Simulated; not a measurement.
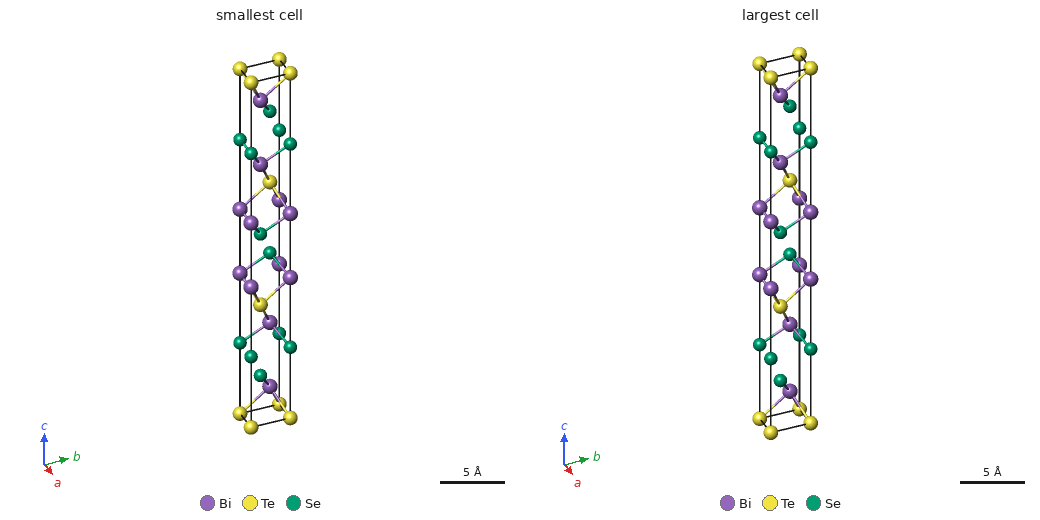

Bi₂TeSe₂, space group R-3m (No. 166), relaxed (cell and atoms, zero pressure) with four choices of dispersion term on top of PBEsol; the smallest and the largest of the relaxed conventional cells are drawn to one scale (sticks follow a distance rule). The start was a structure as deposited in the Crystallography Open Database.

Alike in all runs: unnamed code; functional PBEsol; potentials built-in PAW; cutoff 420 eV; k mesh 7 × 7 × 7 on the run's cell of 5 atoms; occupations fermi-dirac, width 0.05 eV; no spin polarisation; no spin-orbit coupling.

| level | volume (Å³/atom) | a (Å) | c (Å) | gap (eV) |
| --- | --- | --- | --- | --- |
| D3(BJ)-ATM | ? | ? | ? | ? |
| D3(BJ) | 28.24 | 4.167 | 28.170 | 0.43 |
| none | 29.83 | 4.220 | 29.007 | 0.50 |
| D4 | 28.79 | 4.190 | 28.412 | 0.45 |

### Fill in the row of D3(BJ)-ATM.

Volume 28.40 Å³/atom; a 4.173 Å; c 28.242 Å; gap 0.44 eV. That is between D3(BJ) and D4 in volume.

### Order the levels by the relaxed volume, smallest first.

D3(BJ) (28.24 Å³/atom), D3(BJ)-ATM (28.40 Å³/atom), D4 (28.79 Å³/atom), none (29.83 Å³/atom). Rows within a few tenths of a per cent can't be told apart.

Gaps are the least found on the k-mesh, which misses some points of high symmetry; where the band edges lie there, the true gap is smaller, at times by an eV.

Caveat: the plane-wave basis is chosen anew once the cell has moved, so the energies of steps on either side of that aren't comparable; spin-orbit coupling is left out, which shifts the gaps of compounds of heavy elements; semilocal functionals give gaps below the measured ones.

Timing: 4 timed runs behind this (inputs of 5 atoms) took 1.8 to 2 min of wall time each, on 2 threads of Intel Xeon at 2.5 GHz (Skylake/Cascade Lake). Among them: PBEsol cell relaxation, 1.8 min; PBEsol+D4 cell relaxation, 2 min; PBEsol+D3(BJ) cell relaxation, 2 min. The times give a sense of scale, and aren't a controlled comparison. The hosts were shared, so the times are rough. The program was a development build.
